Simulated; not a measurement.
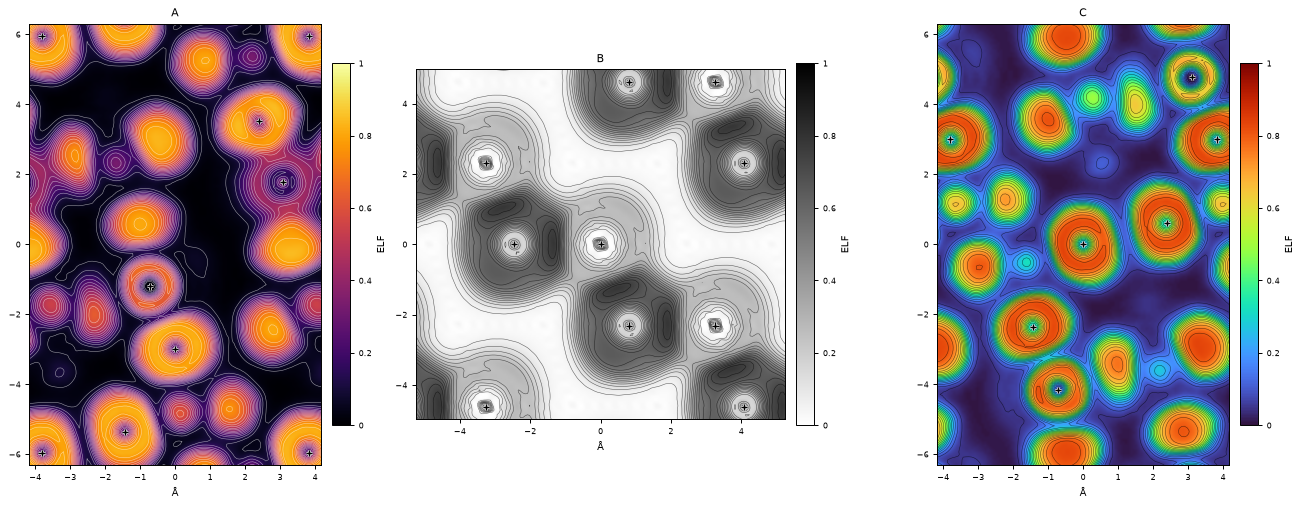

The ELF of 3 systems, each on a plane through atoms (crosses mark nuclei in the plane).

These are results of DFT PBEsol, scalar-relativistic, plane waves, PAW, not measurements.

System 1: GaAs, the (010) plane of the calculation cell. Space group F-43m; a structure from a database of computed crystals, not necessarily the ambient phase.

```
CELL_PARAMETERS angstrom
5.65786 5.65786 -5.65786
-5.65786 -5.65786 -5.65786
-5.65786 5.65786 5.65786
ATOMIC_POSITIONS crystal
Ga 0.25000 0.50000 0.25000
Ga 0.50000 0.25000 0.25000
Ga 0.75000 0.00000 0.25000
Ga 0.75000 0.50000 0.75000
Ga 0.00000 0.50000 0.50000
Ga 0.25000 0.25000 0.50000
Ga 0.50000 0.00000 0.50000
Ga 0.75000 0.75000 0.50000
Ga 0.00000 0.75000 0.25000
Ga 0.50000 0.50000 0.00000
Ga 0.75000 0.25000 0.00000
Ga 0.00000 0.25000 0.75000
Ga 0.25000 0.00000 0.75000
Ga 0.50000 0.75000 0.75000
Ga 0.00000 0.00000 0.00000
Ga 0.25000 0.75000 0.00000
As 0.25000 0.50000 0.00000
As 0.50000 0.25000 0.00000
As 0.75000 0.00000 0.00000
As 0.75000 0.50000 0.50000
As 0.00000 0.50000 0.25000
As 0.25000 0.25000 0.25000
As 0.50000 0.00000 0.25000
As 0.75000 0.75000 0.25000
As 0.00000 0.75000 0.00000
As 0.50000 0.50000 0.75000
As 0.75000 0.25000 0.75000
As 0.00000 0.25000 0.50000
As 0.25000 0.00000 0.50000
As 0.50000 0.75000 0.50000
As 0.00000 0.00000 0.75000
As 0.25000 0.75000 0.75000
```

System 2: Ti9NbO20 (cell charge +1, with a compensating background) (cell with a defect), the (011) plane of the calculation cell. Computed without spin polarisation.

```cif
data_structure
_symmetry_space_group_name_H-M 'P 1'
_symmetry_Int_Tables_number 1
_cell_length_a 7.6387
_cell_length_b 7.6387
_cell_length_c 7.6387
_cell_angle_alpha 102.540
_cell_angle_beta 113.044
_cell_angle_gamma 113.044
_cell_volume 339.41
loop_
_atom_site_label
_atom_site_type_symbol
_atom_site_fract_x
_atom_site_fract_y
_atom_site_fract_z
_atom_site_occupancy
Nb1 Nb 0.40000 0.60000 0.80000 1
Ti1 Ti 0.00451 0.00453 0.99969 1
Ti2 Ti 0.79549 0.19517 0.60002 1
Ti3 Ti 0.60484 0.40031 0.20483 1
Ti4 Ti 0.19516 0.79998 0.39547 1
Ti5 Ti 0.70634 0.54921 0.64936 1
Ti6 Ti 0.30015 0.95713 0.85079 1
Ti7 Ti 0.09366 0.14302 0.44287 1
Ti8 Ti 0.90000 0.35000 0.05000 1
Ti9 Ti 0.49985 0.75064 0.25698 1
O1 O 0.70217 0.75729 0.85651 1
O2 O 0.30071 0.15995 0.05796 1
O3 O 0.09783 0.35434 0.65512 1
O4 O 0.90000 0.55815 0.25815 1
O5 O 0.49929 0.95725 0.45924 1
O6 O 0.60072 0.60729 0.40863 1
O7 O 0.19928 0.00791 0.60657 1
O8 O 0.99932 0.20661 0.20594 1
O9 O 0.80068 0.40662 0.80729 1
O10 O 0.40000 0.81025 0.01025 1
O11 O 0.70198 0.34204 0.44275 1
O12 O 0.29922 0.74488 0.64271 1
O13 O 0.09802 0.94076 0.24005 1
O14 O 0.90000 0.14185 0.84185 1
O15 O 0.50078 0.54349 0.04566 1
O16 O 0.40000 0.38975 0.58975 1
O17 O 0.00134 0.79343 0.79271 1
O18 O 0.79866 0.99137 0.39209 1
O19 O 0.60067 0.19406 0.99338 1
O20 O 0.19933 0.59271 0.19339 1
```

System 3: Ti9AsO20 (cell with a defect), the (011) plane of the calculation cell. Spin-polarised.

```xyz
30
Lattice="-5.6532 1.8844 -4.7792 -1.8844 -5.6532 4.7792 1.8844 5.6532 4.7792" Properties=species:S:1:pos:R:3 pbc="T T T"
As   -1.8844    1.8844    4.7792
Ti   -5.6526    1.8842   -4.7544
Ti   -3.7694    3.7690    0.0247
Ti   -3.7690   -0.0006   -0.0247
Ti   -1.8842   -1.8838    4.7544
Ti   -3.7871    1.8812    2.3878
Ti   -1.8812   -0.0182    7.1705
Ti    0.0183    1.8877    2.3878
Ti   -5.6532    0.0000   -2.3896
Ti   -3.7720   -1.8661    2.3914
O    -3.7225    1.8781    4.4183
O    -1.8728    0.0121   -0.4144
O    -0.0463    1.8907    4.4183
O    -5.6532    0.0000   -0.4116
O    -3.7804   -1.8965    4.3648
O    -3.7607   -0.0288    1.9577
O    -0.0081    3.7975    1.9577
O    -0.0205    0.0083    1.9941
O    -3.7483    3.7605    1.9941
O    -1.8844    1.8844    6.6448
O    -3.7566    1.8728    0.4144
O    -1.8781    0.0463    5.1400
O    -1.8966   -3.7572    5.1935
O    -3.7688    5.6532    0.4116
O    -3.7751   -1.9307    0.3609
O    -1.8844    1.8844    2.9135
O    -5.6244    1.8925    2.8214
O    -5.6819   -1.8925    2.8214
O    -1.8761    5.6737    2.7850
O    -1.8927   -1.9049    2.7851
```

### Match each panel to its system.

Panel A is system 3, Ti9AsO20: the plane holds As, Ti and O. As–O (1.87 Å): the ELF peaks at about 0.80 in the valence shell of O, 0.6 Å from its nucleus, and is about 0.55 at the midpoint. Panel B is system 1, GaAs: the plane holds Ga and As. Ga–As (2.45 Å): the ELF peaks at about 0.80 between the atoms, as expected for a shared electron pair. Panel C is system 2, Ti9NbO20: the plane holds Nb, Ti and O. Ti–O (1.92 Å): the ELF peaks at about 0.85 in the valence shell of O, 0.6 Å from its nucleus, and is about 0.20 at the midpoint: no localised pair shows between them.

Wall-clock times: PBEsol single point (32 atoms), 10 s on 8 threads of Arm Neoverse V2; PBEsol relaxation (2 runs, 30 atoms), 14 s to 2.5 min each on 8 threads of Arm Neoverse V1. Launch command: `dft run input.yaml --threads 8 --pin off --max-ram 16384MiB --backend cpu --events-out ev --progress --plain --runs-dir out`. The times give a sense of scale, and aren't a controlled comparison. The hosts were shared with other jobs. The program was a development build.
